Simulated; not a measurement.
System: CsCl-type PdIn, space group Pm-3m (No. 221), 2 atoms in the cell.

Space group Pm-3m (No. 221). a = 3.272 Å, b = 3.272 Å, c = 3.272 Å, α = 90.00°, β = 90.00°, γ = 90.00°
```json
{"atom": "In", "site": "1a", "symmetry": "m-3m", "x": "0.0000", "y": "0.0000", "z": "0.0000"}
{"atom": "Pd", "site": "1b", "symmetry": "m-3m", "x": "0.5000", "y": "0.5000", "z": "0.5000"}
```

Level of theory: PBE, built-in PAW, no spin polarisation, no spin-orbit coupling, 8×8×8 k mesh, 420 eV cutoff, Fermi-Dirac smearing of 0.05 eV.

What will the band structure look like? The path is Γ–X–M–Γ–R–X|M–R.

A metal: 2 bands cross the Fermi level along this path. Bands cross the Fermi level on Γ–X, M–Γ, Γ–R, R–X and M–R, and not on X–M. At Γ the nearest levels lie 2.19 eV below and 4.31 eV above the Fermi level.

Spin-orbit coupling is left out, which matters for In. The cell is at 4 GPa in this functional. The cell comes from a database of computed structures, and whether it is the stable form of this composition wasn't checked.

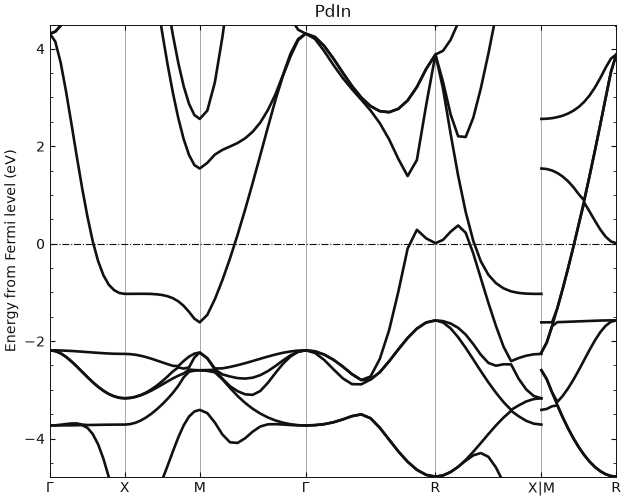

Band structure. Energies are counted from the Fermi level.

Run time: the PBE band structure behind this (2 atoms in its input) took 1.6 s (wall time) on 2 threads of Arm Neoverse V2, with a peak memory of 0.3 GiB. The command was `dft run input.yaml --threads 2 --pin off --max-ram 5632MiB --backend cpu --events-out ev --progress --plain --runs-dir out`. The host was shared, so the time is rough. The program was a development build.
